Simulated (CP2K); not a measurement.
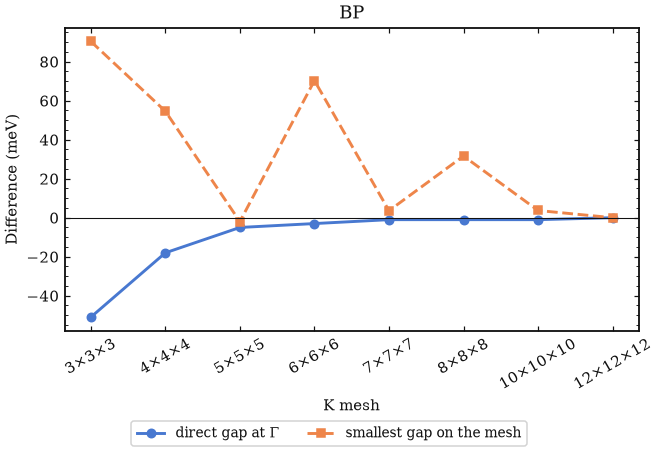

Gaps of BP, space group P1 (No. 1), 2 atoms in the cell, atoms moved at random, drawn with an rms of 0.15 Å (a = 3.21 Å, b = 3.21 Å, c = 3.21 Å, α = 60.00°, β = 60.00°, γ = 60.00°) as the k mesh is raised, all else fixed. The plot shows differences from the last run. Method: PBE, POTENTIAL_UZH P GTH-PBE-q5, B GTH-PBE-q3; DZVP-MOLOPT-PBE-GTH basis, no spin polarisation, no spin-orbit coupling, Fermi-Dirac smearing of 0.026 eV (CP2K 2026.2).

### How well are these gaps converged with the k mesh?

The direct gap at Γ starts −51 meV from the last run and stays within 10 meV of it from 5×5×5 on. The smallest gap on the mesh also hangs on how near the points fall to the band edges: over the last three meshes it lies between 0.204 and 0.235 eV, so it isn't settled to 10 meV.

```csv
k mesh,direct gap at Γ (eV),smallest gap on the mesh (eV)
3×3×3,1.676,0.294
4×4×4,1.709,0.258
5×5×5,1.722,0.202
6×6×6,1.724,0.274
7×7×7,1.726,0.207
8×8×8,1.726,0.235
10×10×10,1.726,0.207
12×12×12,1.727,0.204
```

The basis of atomic orbitals isn't converged, which shifts gaps and empty levels. LDA, GGA and most meta-GGA functionals understate gaps.

Run times: 8 timed runs behind this (PBE single point; inputs of 2 atoms) took 16 to 60 s of wall time each (median 22 s), on one thread of Arm Neoverse V1. Launch command: `OMP_NUM_THREADS=1 cp2k.psmp -i bp_converge.inp -o bp_converge.out`. The hosts were shared with other jobs.
